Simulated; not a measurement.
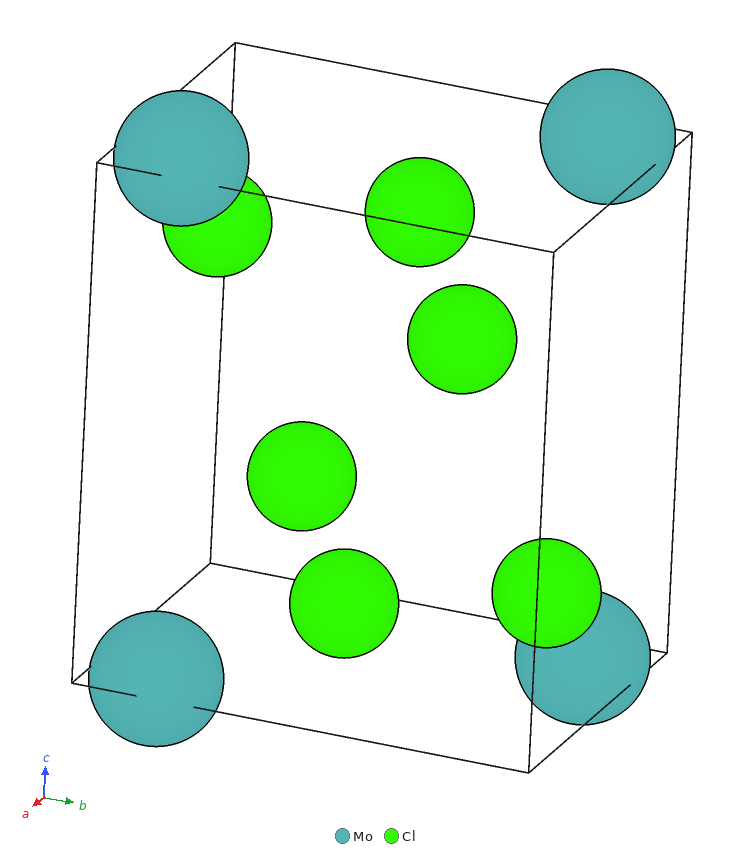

Drawn in the spheres-only manner and seen slightly off an axis. The wireframe shows the cell (the run's own, in a reduced setting).

```yaml
crystal:
  lattice:
    - [3.00865, 4.81276, 0.00000]
    - [3.00865, -4.81276, 0.00000]
    - [-1.93690, 0.00000, -5.91490]
  atoms:
    - { symbol: Mo, position: [0.14170, 0.85830, 0.00000] }
    - { symbol: Mo, position: [0.85830, 0.14170, 0.00000] }
    - { symbol: Cl, position: [0.44900, 0.10900, 0.77700] }
    - { symbol: Cl, position: [0.89100, 0.55100, 0.22300] }
    - { symbol: Cl, position: [0.55100, 0.89100, 0.22300] }
    - { symbol: Cl, position: [0.10900, 0.44900, 0.77700] }
    - { symbol: Cl, position: [0.73400, 0.73400, 0.72600] }
    - { symbol: Cl, position: [0.26600, 0.26600, 0.27400] }
```

Computational set-up: unnamed code, DFT, PAW plane waves, PBE, plane waves up to 420 eV, k-points about 0.36 Å⁻¹ apart, Fermi-Dirac smearing of 0.1 eV, collinear spins. The state is antiferromagnetic.

**How are the electrons shared out in a Bader analysis?**

Mo +1.49 e; Cl -0.51 to -0.46 e.

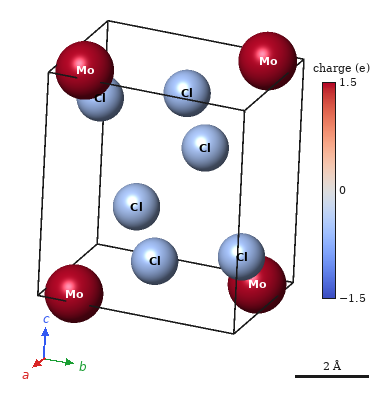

The atoms coloured by those charges.

Note that this is a structure as deposited in the Crystallography Open Database, scaled to 96.4 % of the listed volume, and that it hasn't been relaxed. A calculation with the program used it as input.

At this level of theory the cell isn't at rest (force components up to 0.7 eV/Å), so its distances can differ from those at equilibrium, the more so the softer the solid, and its magnetic state may change on relaxation.

Run time: the run behind this (8 atoms in its input) took 88 s of wall time on one thread (processor not recorded). The program was a development build.
